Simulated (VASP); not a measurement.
GaBO3: dielectric calculation (part 1 of 2)

The run: dielectric calculation of GaBO3 (R-3c, 10 atoms in the cell). Method and program: Kohn-Sham DFT of a periodic cell, LDA, VASP PAW LDA potentials, recommended, no spin polarisation (VASP 6.6.1).

The structure derives from an entry of the Crystallography Open Database. It belongs to a series of runs on one base structure; here: grid = ENCUT=340 k=3x3x3 EDIFF=1e-08 PREC=Accurate LREAL=False SIGMA=0.01.

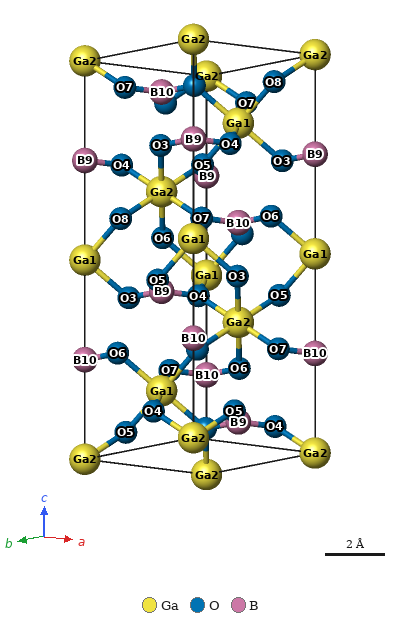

Fig. 1: The structure as given in the input (ball-and-stick view of the cell 3 times as large as that of the calculation, set on its symmetry axes, seen at an oblique angle; atoms are numbered from 1 in the order of the input). Near neighbours in the crystal (not all of them lie inside the picture): Ga has 6 O at 1.99 Å; O has 1 B at 1.38 Å and 2 Ga at 1.99 Å; B has 3 O at 1.38 Å.

### INCAR
```
SYSTEM = GaBO3
  PREC = Accurate
  ENCUT = 340
  EDIFF = 1E-8
  ISMEAR = 0
  SIGMA = 0.01
  LREAL = .FALSE.
  LASPH = .TRUE.
  NELM = 100
  ALGO = Normal
  ISIF = 2
  LWAVE = .FALSE.
  LCHARG = .FALSE.
  LEPSILON = .TRUE.
```

### KPOINTS
```
Automatic mesh
0
G
  3 3 3
  0 0 0
```

### POSCAR
```
GaBO3
1.0
    2.2829500000      1.3180617970      4.7254666667
   -2.2829500000      1.3180617970      4.7254666667
    0.0000000000     -2.6361235941      4.7254666667
Ga O B
2 6 2
Direct
    0.5000000000      0.5000000000      0.5000000000
    0.0000000000      0.0000000000      0.0000000000
    0.7500000000      0.0520100000      0.4479900000
    0.0520100000      0.4479900000      0.7500000000
    0.4479900000      0.7500000000      0.0520100000
    0.2500000000      0.9479900000      0.5520100000
    0.9479900000      0.5520100000      0.2500000000
    0.5520100000      0.2500000000      0.9479900000
    0.7500000000      0.7500000000      0.7500000000
    0.2500000000      0.2500000000      0.2500000000
```

Run on 1 thread of Intel Xeon @ 2.50GHz (Skylake/Cascade Lake), 192 GiB of memory available, shared host.

Command:
```bash
cat potpaw_LDA.64/Ga_d/POTCAR potpaw_LDA.64/O/POTCAR potpaw_LDA.64/B/POTCAR > POTCAR
mpirun -np 1 vasp_std > vasp.out
```

### OSZICAR
```
N       E                     dE             d eps       ncg     rms          rms(c)
DAV:   1     0.658328528909E+03    0.65833E+03   -0.26780E+04   576   0.211E+03
DAV:   2     0.820156736857E+01   -0.65013E+03   -0.62306E+03   568   0.581E+02
DAV:   3    -0.825824785155E+02   -0.90784E+02   -0.89926E+02   560   0.182E+02
DAV:   4    -0.865505491324E+02   -0.39681E+01   -0.39573E+01   648   0.436E+01
DAV:   5    -0.866357242590E+02   -0.85175E-01   -0.85143E-01   576   0.555E+00    0.158E+01
DAV:   6    -0.795770248580E+02    0.70587E+01   -0.23670E+01   800   0.609E+01    0.572E+00
DAV:   7    -0.793086583777E+02    0.26837E+00   -0.16741E+00   576   0.784E+00    0.342E+00
DAV:   8    -0.791923203668E+02    0.11634E+00   -0.38059E-01   616   0.456E+00    0.574E-01
DAV:   9    -0.791893398864E+02    0.29805E-02   -0.15938E-01   728   0.406E+00    0.545E-01
DAV:  10    -0.791831418979E+02    0.61980E-02   -0.31779E-02   704   0.184E+00    0.669E-02
[... 111 further cycles ...]
RMM:   2    -0.600226689981E+00   -0.21126E+00   -0.21096E-01   898   0.162E+00    0.115E+00
RMM:   3    -0.582226278253E+00    0.18000E-01   -0.25569E-02   860   0.700E-01    0.662E-01
RMM:   4    -0.594513372095E+00   -0.12287E-01   -0.22731E-02   904   0.709E-01    0.806E-02
RMM:   5    -0.595596716861E+00   -0.10833E-02   -0.10839E-03   876   0.174E-01    0.165E-02
RMM:   6    -0.596556007795E+00   -0.95929E-03   -0.11059E-04   949   0.515E-02    0.562E-03
RMM:   7    -0.596560987843E+00   -0.49800E-05   -0.95636E-06   933   0.144E-02    0.883E-04
RMM:   8    -0.596584826081E+00   -0.23838E-04   -0.13792E-06   955   0.462E-03    0.319E-04
RMM:   9    -0.596591534917E+00   -0.67088E-05   -0.23601E-07   979   0.159E-03    0.146E-04
RMM:  10    -0.596589342596E+00    0.21923E-05   -0.71337E-08   979   0.679E-04    0.298E-05
RMM:  11    -0.596589262320E+00    0.80275E-07   -0.61226E-08   879   0.362E-04    0.912E-06
```

### Parts of OUTCAR
```
SYSTEM = GaBO3
   PREC = Accurate
   ENCUT = 340
   EDIFF = 1E-8
   ISMEAR = 0
   LREAL = .FALSE.
   LASPH = .TRUE.
   NELM = 100
   ISIF = 2
   LEPSILON = .TRUE.

 Found      6 irreducible k-points:

 Following reciprocal coordinates:
            Coordinates               Weight
  0.000000  0.000000  0.000000      1.000000
  0.333333  0.000000 -0.000000      6.000000
  0.333333  0.333333 -0.000000      6.000000
 -0.333333  0.333333  0.000000      6.000000
  0.333333  0.333333  0.333333      2.000000
 -0.333333  0.333333  0.333333      6.000000
   k-points           NKPTS =      6   k-points in BZ     NKDIM =      6   number of bands    NBANDS=     40
   number of dos      NEDOS =    301   number of ions     NIONS =     10
   total plane-waves  NPLWV =  46656
   dimension x,y,z NGX =    36 NGY =   36 NGZ =   36
   dimension x,y,z NGXF=    72 NGYF=   72 NGZF=   72
   ions per type =               2   6   2
   NGX,Y,Z   is equivalent  to a cutoff of  11.06, 11.06, 11.06 a.u.
   NGXF,Y,Z  is equivalent  to a cutoff of  22.12, 22.12, 22.12 a.u.
 SYSTEM =  GaBO3
   PREC   = accura    normal or accurate (medium, high low for compatibility)
   ISTART =      0    job   : 0-new  1-cont  2-samecut
   ICHARG =      2    charge: 1-file 2-atom 10-const
   ISPIN  =      1    spin polarized calculation?
   LNONCOLLINEAR =      F non collinear calculations
   LSORBIT =      F    spin-orbit coupling
   LASPH  =      T    aspherical Exc in radial PAW
   ENCUT  =  340.0 eV  24.99 Ry    5.00 a.u.   8.14  8.14  8.14*2*pi/ulx,y,z
   NELM   =    100;   NELMIN=  2; NELMDL= -5     # of ELM steps
   EDIFF  = 0.1E-07   stopping-criterion for ELM
   LREAL  =      F    real-space projection
   EDIFFG = 0.1E-06   stopping-criterion for IOM
   NSW    =      0    number of steps for IOM
   IBRION =     -1    ionic relax: 0-MD 1-quasi-New 2-CG
   NFREE  =      0    steps in history (QN), initial steepest desc. (CG)
   ISIF   =      2    stress and relaxation
   ISYM   =      2    0-nonsym 1-usesym 2-fastsym
   POTIM  = 0.5000    time-step for ionic-motion
   TEBEG  =    0.0;   TEEND  =   0.0 temperature during run
   PSTRESS=    0.0 pullay stress
   NELECT =      68.0000    total number of electrons
   NUPDOWN=      -1.0000    fix difference up-down
   EMIN   =  10.00;   EMAX   =-10.00  energy-range for DOS
   EFERMI =   0.00;   METHOD = LEGACY
   ISMEAR =     0;   SIGMA  =   0.01  broadening in eV -4-tet -1-fermi 0-gaus
   EFERMI_NEDOS =   21; number of points for ismear=-14 and -15
   IALGO  =     38    algorithm
   IMIX   =      4    mixing-type and parameters
     AMIX     =   0.40;   BMIX     =  1.00
     AMIX_MAG =   1.60;   BMIX_MAG =  1.00
  volume/ion in A,a.u.               =       8.53        57.57
  Fermi-wavevector in a.u.,A,eV,Ry     =   1.517872  2.868362 31.346936  2.303935
  Thomas-Fermi vector in A             =   2.627069
   LORBIT       =      0    0 simple, 1 ext, 2 COOP (PROOUT), +10 PAW based schemes
   GGA     = CA    functional components
   LHFCALC =     F    Hartree Fock is set to
   AEXX    =    0.0000 exact exchange contribution
   IVDW    =     0    specifies the selected vdW correction
   LEPSILON=     T    determine dielectric tensor
   LRPA    =     F    only Hartree local field effects (RPA)
 non-spin polarized calculation
 Gauss-broadening in eV      SIGMA  =   0.01
  energy-cutoff  :      340.00
  volume of cell :       85.32
 maximum number of plane-waves:      1222
 NGX is ok and might be reduce to    36
   NGX = 17   NGY = 17   NGZ = 17

--------------------------------------- Ionic step        1  -------------------------------------------

 number of electron      67.9999984 magnetization

 E-fermi :   3.6529     XC(G=0): -12.3895     alpha+bet :-13.0575

 val. band max:        3.5975522344   @ k =   0.0000   0.0000   0.0000
 cond. band min:       7.8854374664   @ k =   0.0000   0.0000   0.0000
 fundamental gap:      4.2878852320
 Fermi energy:         3.6528730658

 k-point     1 :       0.0000    0.0000    0.0000
  band No.  band energies     occupation
      1     -16.3022      2.00000
      2     -14.8061      2.00000
      3     -13.8990      2.00000
      4     -13.8990      2.00000
      5     -13.4525      2.00000
      6     -13.4525      2.00000
      7      -9.2036      2.00000
      8      -9.2036      2.00000
      9      -9.0470      2.00000
     10      -9.0470      2.00000
     11      -8.9732      2.00000
     12      -8.8778      2.00000
     13      -8.8778      2.00000
     14      -8.8616      2.00000
     15      -8.4912      2.00000
     16      -8.4912      2.00000
     17      -4.0268      2.00000
     18      -3.3663      2.00000
     19      -3.3285      2.00000
     20      -2.7373      2.00000
     21      -2.7373      2.00000
     22      -1.1030      2.00000
     23      -1.1030      2.00000
     24      -0.1677      2.00000
     25       0.0336      2.00000
     26       1.3374      2.00000
     27       1.3374      2.00000
     28       2.2149      2.00000
     29       2.2149      2.00000
     30       2.6844      2.00000
     31       2.8507      2.00000
     32       2.8507      2.00000
     33       3.5976      2.00000
     34       3.5976      2.00000
     35       7.8854      0.00000
     36       9.8066      0.00000
     37      10.8017      0.00000
     38      13.4378      0.00000
     39      13.7726      0.00000
     40      13.7726      0.00000

 k-point     2 :       0.3333    0.0000   -0.0000
  band No.  band energies     occupation
      1     -15.7716      2.00000
      2     -14.9131      2.00000
      3     -14.0402      2.00000
      4     -13.8714      2.00000
      5     -13.8367      2.00000
      6     -13.7269      2.00000
      7      -9.0851      2.00000
      8      -9.0412      2.00000
      9      -8.9925      2.00000
     10      -8.9876      2.00000
     11      -8.9292      2.00000
     12      -8.9250      2.00000
     13      -8.9091      2.00000
     14      -8.8748      2.00000
     15      -8.7845      2.00000
     16      -8.6792      2.00000
     17      -3.7924      2.00000
     18      -3.5195      2.00000
     19      -2.9843      2.00000
     20      -1.9514      2.00000
     21      -1.9478      2.00000
     22      -1.4429      2.00000
     23      -0.6492      2.00000
     24      -0.5912      2.00000
     25       0.5428      2.00000
     26       0.8592      2.00000
     27       1.3882      2.00000
     28       1.6770      2.00000
     29       1.9145      2.00000
     30       2.2769      2.00000
     31       2.4535      2.00000
     32       2.9515      2.00000
     33       3.2994      2.00000
     34       3.4822      2.00000
     35       9.3670      0.00000
     36       9.8120      0.00000
     37      10.2326      0.00000
     38      12.7676      0.00000
     39      12.8852      0.00000
     40      14.5125      0.00000

 k-point     3 :       0.3333    0.3333   -0.0000
  band No.  band energies     occupation
      1     -15.6781      2.00000
      2     -14.9435      2.00000
      3     -14.1423      2.00000
      4     -13.9054      2.00000
      5     -13.8657      2.00000
      6     -13.6696      2.00000
      7      -9.1950      2.00000
      8      -9.0747      2.00000
      9      -8.9708      2.00000
     10      -8.9652      2.00000
     11      -8.9345      2.00000
     12      -8.9139      2.00000
     13      -8.8778      2.00000
     14      -8.8635      2.00000
     15      -8.8635      2.00000
     16      -8.5820      2.00000
     17      -4.1364      2.00000
     18      -3.1038      2.00000
     19      -2.4005      2.00000
     20      -2.0860      2.00000
     21      -2.0083      2.00000
     22      -1.4195      2.00000
     23      -0.8766      2.00000
     24       0.2039      2.00000
     25       0.2145      2.00000
     26       0.9248      2.00000
     27       1.2581      2.00000
     28       1.6186      2.00000
     29       1.6420      2.00000
     30       1.7719      2.00000
     31       2.5708      2.00000
     32       2.9744      2.00000
     33       3.0490      2.00000
     34       3.3319      2.00000
     35       9.3327      0.00000
     36      10.2928      0.00000
     37      10.8239      0.00000
     38      12.4364      0.00000
     39      12.4981      0.00000
     40      14.1209      0.00000

 k-point     4 :      -0.3333    0.3333    0.0000
  band No.  band energies     occupation
      1     -15.1125      2.00000
      2     -15.0877      2.00000
      3     -14.3346      2.00000
      4     -14.2529      2.00000
      5     -13.8170      2.00000
      6     -13.7629      2.00000
      7      -9.0901      2.00000
      8      -9.0560      2.00000
      9      -9.0154      2.00000
     10      -9.0036      2.00000
     11      -8.9194      2.00000
     12      -8.9017      2.00000
     13      -8.8861      2.00000
     14      -8.8724      2.00000
     15      -8.8044      2.00000
     16      -8.7646      2.00000
     17      -3.2421      2.00000
     18      -3.2277      2.00000
     19      -2.1132      2.00000
     20      -2.0041      2.00000
     21      -1.8860      2.00000
     22      -1.4704      2.00000
     23      -1.3696      2.00000
     24      -0.7086      2.00000
     25       0.4030      2.00000
     26       0.5823      2.00000
     27       1.1180      2.00000
     28       1.4117      2.00000
     29       1.6093      2.00000
     30       2.4235      2.00000
     31       2.6794      2.00000
     32       2.9469      2.00000
     33       3.3819      2.00000
     34       3.5308      2.00000
     35       9.8913      0.00000
     36      10.1566      0.00000
     37      10.8882      0.00000
     38      11.3729      0.00000
     39      12.8445      0.00000
     40      13.3122      0.00000
```

Timing: the VASP run behind this (10 atoms in its input) needed 6.7 min on one MPI rank of Intel Xeon Platinum 8175M (Skylake/Cascade Lake). The machine was shared with other jobs.
